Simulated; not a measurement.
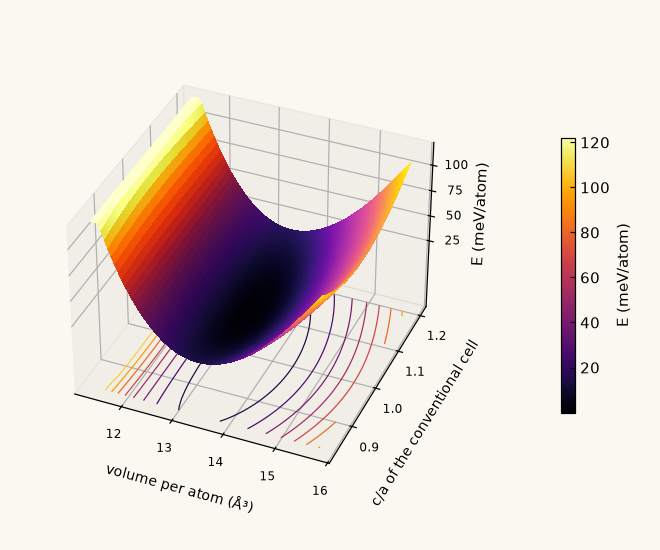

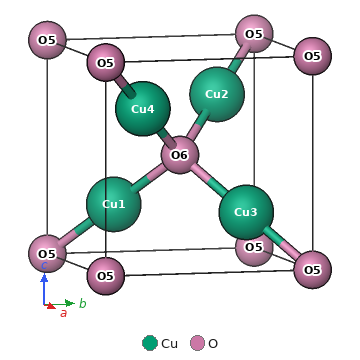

Energy landscape of Cu2O (Pn-3m, No. 224; 6 atoms in the cell). The energy is mapped over volume and the cell's shape. First axis: volume per atom. Second axis: c/a of the conventional cell. Nothing is relaxed (symmetry fixes all fractional coordinates). The scan uses a 7 × 7 grid. Points are written as (first, second). Energies: meV/atom, counted from the lowest grid point. Computed with DFT PBE+U, scalar-relativistic, plane waves, PAW. Settings: cutoff 520 eV, k-mesh 8×8×8, gaussian smearing 0.05 eV, U_eff Cu 4 eV, no spin polarisation.

The picture shows a relief with its contours projected below, the highest walls cut off. Between grid points the surface is interpolated. The second picture is the structure at the lowest point

Where are the wells?

The lowest grid point is at (13.55 Å³, 1.000). No other kind of well shows on this grid. The highest grid point, (11.38 Å³, 1.000), lies 154 meV/atom above the lowest.

Grid values (meV/atom):

| c/a of the conventional cell ↓, volume per atom → | 11.38 | 12.11 | 12.83 | 13.55 | 14.27 | 15.00 | 15.72 |
| --- | --- | --- | --- | --- | --- | --- | --- |
| 1.200 | 145 | 61 | 21 | 14 | 29 | 62 | 108 |
| 1.129 | 149 | 60 | 17 | 6 | 19 | 50 | 93 |
| 1.062 | 152 | 61 | 14 | 1 | 13 | 42 | 85 |
| 1.000 | 154 | 61 | 14 | 0 | 11 | 40 | 82 |
| 0.941 | 152 | 61 | 14 | 1 | 13 | 42 | 85 |
| 0.886 | 149 | 60 | 16 | 5 | 18 | 49 | 93 |
| 0.834 | 143 | 59 | 19 | 12 | 28 | 61 | 106 |

Time for the 49 points that were run: 26 min on 2 threads of Arm Neoverse N1, on a shared host.

PAW datasets: the set soft_1.
